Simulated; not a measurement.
System: Ga.

The calculation's input:

```
crystal:
  lattice:
    - [2.7784220849, 0.0, 0.0]
    - [0.0, 3.28160879, 0.0]
    - [-1.3434310986, 0.0, 3.9902731763]
  atoms:
    - { symbol: Ga, position: [0.13459627, 0.75, 0.77016683] }
    - { symbol: Ga, position: [0.86540373, 0.25, 0.22983317] }
hamiltonian:
  xc: pbe0
  pseudopotentials: { kind: paw }
kpoints:
  mp_grid: { grid: [6, 4, 4] }
scf:
  occupations: { method: fermi_dirac, width: 0.05 }
output:
  forces: true
  stress: true
  eigenvalues: true
  write_density: true
  write_potential: true
  elf: true
  volumetric_format: npy
```

Run with:

```sh
dft run input.yaml --threads 2 --pin off --max-ram 5632MiB --backend cpu --events-out ev --progress --plain --runs-dir out
```

Below, planes, directions and counts refer to the conventional cell (a = 2.78 Å, b = 3.28 Å, c = 4.21 Å, α = 90.00°, β = 108.61°, γ = 90.00°).

Space group P2₁/m; a cell that goes back to a database of computed crystals (as listed there, or changed since), not necessarily the ambient phase.

Theory: Kohn-Sham DFT of a periodic cell, PBE0, built-in PAW.

What will maps of the valence pseudo-density and electron localisation function show?

Answer. Ga–Ga (2.78 Å): ρ is about 0.27 e/Å³ halfway; the ELF is about 0.50 at the midpoint.

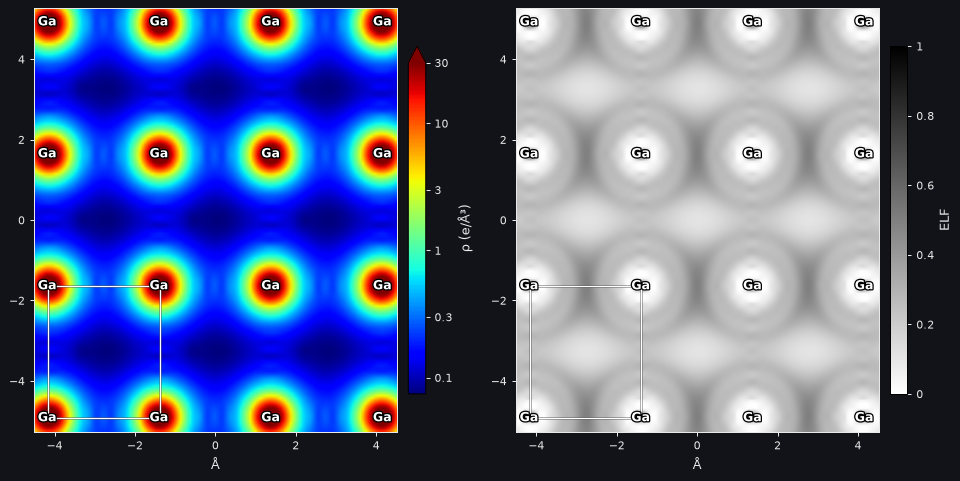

Computed valence pseudo-density and electron localisation function on the (001) plane of the conventional cell, in this order. 

A run of the PBE0 single point behind this (2 atoms in its input) took 57 s of wall time on 2 threads of Intel Xeon at 2.5 GHz (Skylake/Cascade Lake), with a peak memory of 0.94 GiB. The host was shared, and the program was a development build.
